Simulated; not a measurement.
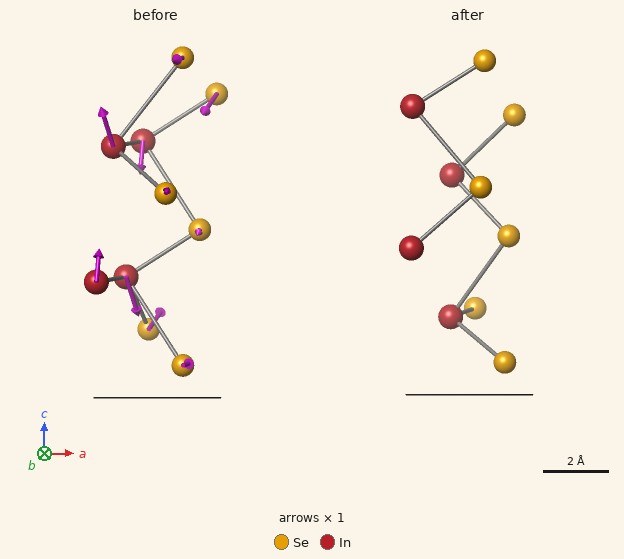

The structure of a slab of composition In$_{2}$Se$_{3}$ (cut from the C2/m phase) before (left) and after (right) a relaxation, at one scale. The purple arrows give the displacements, at their true length.

Style: ball-and-stick. Shown: the cell of the calculation, outlined in the plane, without the vacuum, along the b axis.

Case: (0 0 1) slab, atoms relaxed. The slab is the (0 0 1) face of InSe.

Theory: DFT PBE+D3(BJ), scalar-relativistic, plane waves, PAW. Set-up: plane-wave cutoff 420 eV; k-point mesh 9 × 6 × 1; occupations gaussian; smearing width 0.05 eV; no spin polarisation; dipole correction; atoms relaxed in a fixed cell; force threshold 0.02 eV/Å; at most 60 steps.

### What changed between the two?

The run was cut off at its time limit before the relaxation converged, so the last structure is only a point on the way. Over 14 geometry steps the energy falls by 3.074 eV per cell of the calculation. The largest force component goes from 0.99 to 0.27 eV/Å. The largest moves relative to the layer's centre, 1.53 Å, are those of In atoms. Largest moves by element: In 1.53 Å, Se 1.51 Å. The lattice vectors keep their values. Among the contacts that change: In–In 2.805 → 4.007 Å, In–Se 3.488 → 2.626 Å, In–Se 3.488 → 2.817 Å, In–Se 3.488 → 2.867 Å. New near contacts form: In–Se (3.49 → 2.87 Å). Near contacts open: In–In (2.81 → 4.01 Å). Among the angles between lasting bonds that change: In–Se–In 88.3° → 94.5°, In–Se–In 88.3° → 82.4°, Se–In–Se 91.7° → 96.9°. Cost: 38 min on 1 thread of Intel(R) Xeon(R) Platinum 8223CL CPU @ 3.00GHz (Skylake/Cascade Lake), on a shared host, peak memory 1.6 GiB.
